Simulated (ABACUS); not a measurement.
**Single-point calculation, with input and output: InTe (part 2 of 2)**

Continued. System: InTe (Fm-3m, 2 atoms in the cell). Method: Kohn-Sham DFT of a periodic cell, PBE, unnamed-code NC PBE, no spin polarisation (ABACUS 3.10.1); cutoff 1129.27 eV, 6×6×6 k-mesh, fermi-dirac of 0.05 eV. The structure derives from an entry of the Crystallography Open Database. Some settings of this run were made unusual or wrong on purpose.

Geometry of the input (Å; fractional positions):
```
0.0000  3.0800  3.0800
3.0800  0.0000  3.0800
3.0800  3.0800  0.0000
Te 0.5000  0.5000  0.5000
In 0.0000  0.0000  0.0000
```

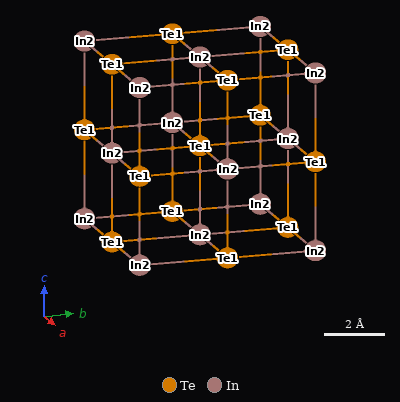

*The structure as given in the input (ball-and-stick view of the cell 4 times as large as that of the calculation, set on its symmetry axes, seen slightly off an axis; atoms are numbered from 1 in the order of the input). An atom can appear more than once, as a periodic image.*

### The program's output, continued
```
 Make real space PAO into reciprocal space.
       max mesh points in Pseudopotential = 701
     dq(describe PAO in reciprocal space) = 0.01
                                    max q = 1098

 number of pseudo atomic orbitals for Te is 3
WARNING: norm of atomic wavefunction # 2 of atomic type Te is 0.999976, renormalized
WARNING: norm of atomic wavefunction # 3 of atomic type Te is 0.998666, renormalized

 number of pseudo atomic orbitals for In is 3
WARNING: norm of atomic wavefunction # 2 of atomic type In is 0.999276, renormalized
WARNING: norm of atomic wavefunction # 3 of atomic type In is 0.977903, renormalized

 -------------------------------------------
 SELF-CONSISTENT
 -------------------------------------------
                                 init_chg = atomic

 PW ALGORITHM --------------- ION=   1  ELEC=   1--------------------------------

 Notice: Threshold on eigenvalues was too large.
 hsover_error=0.29 > DRHO=0.0256948
 Origin diag ethr = 0.01
 New diag ethr = 8.86028e-05

 Density error is 0.0259347490753
                          Error Threshold = 8.8602847007e-05
----------------------------------------------------------
     Energy           Rydberg                 eV
----------------------------------------------------------
 E_KohnSham     -350.7024417554      -4771.5515103864
 E_Harris       -351.1816517879      -4778.0714973674
 E_Fermi        0.7356930530         10.0096175004
----------------------------------------------------------

 PW ALGORITHM --------------- ION=   1  ELEC=   2--------------------------------

 Density error is 0.00371917667463
                          Error Threshold = 8.94301692253e-05
----------------------------------------------------------
     Energy           Rydberg                 eV
----------------------------------------------------------
 E_KohnSham     -350.7094547848      -4771.6469275460
 E_Harris       -350.8123248085      -4773.0465460221
 E_Fermi        0.7288821826         9.9169508538
----------------------------------------------------------

 PW ALGORITHM --------------- ION=   1  ELEC=   3--------------------------------

 Density error is 0.000125644379435
                          Error Threshold = 1.28247471539e-05
----------------------------------------------------------
     Energy           Rydberg                 eV
----------------------------------------------------------
 E_KohnSham     -350.7104276171      -4771.6601636090
 E_Harris       -350.6924603794      -4771.4157067997
 E_Fermi        0.7297701963         9.9290329009
----------------------------------------------------------

 PW ALGORITHM --------------- ION=   1  ELEC=   4--------------------------------

 Density error is 4.04189268885e-06
                          Error Threshold = 4.3325648081e-07
----------------------------------------------------------
     Energy           Rydberg                 eV
----------------------------------------------------------
 E_KohnSham     -350.7104632222      -4771.6606480417
 E_Harris       -350.7163643138      -4771.7409365115
 E_Fermi        0.7298798070         9.9305242305
----------------------------------------------------------

 PW ALGORITHM --------------- ION=   1  ELEC=   5--------------------------------

 Density error is 3.79188595935e-07
                          Error Threshold = 1.3937560996e-08
----------------------------------------------------------
     Energy           Rydberg                 eV
----------------------------------------------------------
 E_KohnSham     -350.7104649308      -4771.6606712876
 E_Harris       -350.7043469769      -4771.5774322549
 E_Fermi        0.7299521841         9.9315089716
----------------------------------------------------------

 PW ALGORITHM --------------- ION=   1  ELEC=   6--------------------------------

 Density error is 1.32671047641e-08
                          Error Threshold = 1.30754688254e-09
----------------------------------------------------------
     Energy           Rydberg                 eV
----------------------------------------------------------
 E_KohnSham     -350.7104650284      -4771.6606726160
 E_Harris       -350.7107204379      -4771.6641476405
 E_Fermi        0.7300074339         9.9322606836
----------------------------------------------------------

 PW ALGORITHM --------------- ION=   1  ELEC=   7--------------------------------

 Density error is 1.86627134433e-09
                          Error Threshold = 4.57486371175e-11
----------------------------------------------------------
     Energy           Rydberg                 eV
----------------------------------------------------------
 E_KohnSham     -350.7104650345      -4771.6606726993
 E_KS(sigma->0) -350.7097651174      -4771.6511498389
 E_Harris       -350.7101672082      -4771.6566205641
 E_band         -19.9773645898       -271.8059894454
 E_one_elec     -133.6431637710      -1818.3085260331
 E_Hartree      84.2156447877        1145.8126298570
 E_xc           -94.9457937123       -1291.8037956194
 E_Ewald        -206.3357525048      -2807.3419351830
 E_entropy(-TS) -0.0013998342        -0.0190457208
 E_descf        0.0000000000         0.0000000000
 E_exx          0.0000000000         0.0000000000
 E_Fermi        0.7300078134         9.9322658467
----------------------------------------------------------

 charge density convergence is achieved
 final etot is -4771.6606727 eV
 EFERMI = 9.9322658467 eV

 STATE ENERGY(eV) AND OCCUPATIONS    NSPIN == 1
 1/16 kpoint (Cartesian) = 0.0000 0.0000 0.0000 (5029 pws)
       1       -26.9626     0.00925926
       2       -26.9626     0.00925926
       3       -26.9606     0.00925926
       4       -26.9606     0.00925926
       5       -26.9606     0.00925926
       6       -4.63984     0.00925926
       7       -4.63984     0.00925926
       8       -4.62061     0.00925926
       9       -4.62061     0.00925926
      10       -4.62061     0.00925926
      11       -2.54614     0.00925926
      12        7.87629     0.00925926
      13        8.44969     0.00925926
      14        8.44969     0.00925926
      15        8.44969     0.00925926
      16        15.4181    2.07439e-50
      17        15.4181    2.07439e-50
      18        15.4181    2.07439e-50
      19        15.6519    1.93404e-52

 2/16 kpoint (Cartesian) = 0.027056 0.027056 0.027056 (5029 pws)
       1       -26.9625      0.0740741
       2       -26.9625      0.0740741
       3       -26.9605      0.0740741
       4       -26.9603      0.0740741
       5       -26.9603      0.0740741
       6       -4.64749      0.0740741
       7       -4.64749      0.0740741
       8       -4.62073      0.0740741
       9       -4.61448      0.0740741
      10       -4.61448      0.0740741
      11       -2.32030      0.0740741
      12        5.90079      0.0740741
      13        8.48654      0.0740741
      14        8.48654      0.0740741
      15        10.0883     0.00312810
      16        13.9743    5.77290e-37
      17        14.0797    7.01067e-38
      18        14.0797    7.01067e-38
      19        15.7952    8.80699e-53

 3/16 kpoint (Cartesian) = 0.054113 0.054113 0.054113 (5000 pws)
       1       -26.9624      0.0740741
       2       -26.9624      0.0740741
       3       -26.9602      0.0740741
       4       -26.9598      0.0740741
       5       -26.9598      0.0740741
       6       -4.66464      0.0740741
       7       -4.66464      0.0740741
       8       -4.62174      0.0740741
       9       -4.60029      0.0740741
      10       -4.60029      0.0740741
      11       -1.75565      0.0740741
      12        3.96286      0.0740741
      13        8.60713      0.0740741
      14        8.60713      0.0740741
      15        11.0150    2.91995e-11
      16        12.6321    2.62559e-25
      17        12.6321    2.62559e-25
      18        12.7164    4.86220e-26
      19        16.9051    2.01749e-62

 4/16 kpoint (Cartesian) = 0.081169 0.081169 0.081169 (5084 pws)
       1       -26.9624      0.0370370
       2       -26.9624      0.0370370
       3       -26.9601      0.0370370
       4       -26.9595      0.0370370
       5       -26.9595      0.0370370
       6       -4.67342      0.0370370
       7       -4.67342      0.0370370
       8       -4.62256      0.0370370
       9       -4.59296      0.0370370
      10       -4.59296      0.0370370
      11       -1.37285      0.0370370
      12        3.09462      0.0370370
      13        8.70075      0.0370370
      14        8.70075      0.0370370
      15        11.2275    2.08288e-13
      16        12.0553    1.34378e-20
      17        12.0553    1.34378e-20
      18        12.2181    5.17539e-22
      19        18.7861    4.62395e-79

 5/16 kpoint (Cartesian) = 0.0000 0.0000 0.054113 (4997 pws)
       1       -26.9626      0.0555556
       2       -26.9624      0.0555556
       3       -26.9607      0.0555556
       4       -26.9601      0.0555556
       5       -26.9601      0.0555556
       6       -4.67062      0.0555556
       7       -4.63537      0.0555556
       8       -4.62517      0.0555556
       9       -4.61115      0.0555556
      10       -4.61115      0.0555556
      11       -2.23153      0.0555556
      12        6.03465      0.0555556
      13        7.95938      0.0555556
      14        7.95938      0.0555556
      15        10.5465    2.56914e-07
      16        12.7440    2.09910e-26
      17        14.3484    2.43718e-40
      18        15.2485    3.70140e-48
      19        15.2485    3.70140e-48

 6/16 kpoint (Cartesian) = 0.027056 0.027056 0.081169 (5020 pws)
       1       -26.9626       0.222222
       2       -26.9622       0.222222
       3       -26.9606       0.222222
       4       -26.9597       0.222222
       5       -26.9597       0.222222
       6       -4.70329       0.222222
       7       -4.64295       0.222222
       8       -4.62520       0.222222
       9       -4.60298       0.222222
      10       -4.59763       0.222222
      11       -1.74670       0.222222
      12        4.64282       0.222222
      13        7.75309       0.222222
      14        7.85633       0.222222
      15        9.89861       0.147152
      16        13.0996    6.84459e-29
      17        14.2378    8.89510e-39
      18        14.4703    8.50565e-41
      19        15.3260    3.14209e-48

[... levels at 10 further k points ...]

------------------------------------------------------------------------------------------
 TOTAL-FORCE (eV/Angstrom)
------------------------------------------------------------------------------------------
                       Te1         0.0000000000         0.0000000000         0.0000000000
                       In1         0.0000000000         0.0000000000         0.0000000000
------------------------------------------------------------------------------------------

----------------------------------------------------------------
 TOTAL-STRESS (KBAR)
----------------------------------------------------------------
        28.8476908348         0.0000000000         0.0000000000
         0.0000000000        28.8476908348        -0.0000000000
         0.0000000000        -0.0000000000        28.8476908348
----------------------------------------------------------------
 TOTAL-PRESSURE: 28.847691 KBAR

 --------------------------------------------
 !FINAL_ETOT_IS -4771.6606726992722542 eV
 --------------------------------------------
```

The command was `OMP_NUM_THREADS=4 abacus > log`.
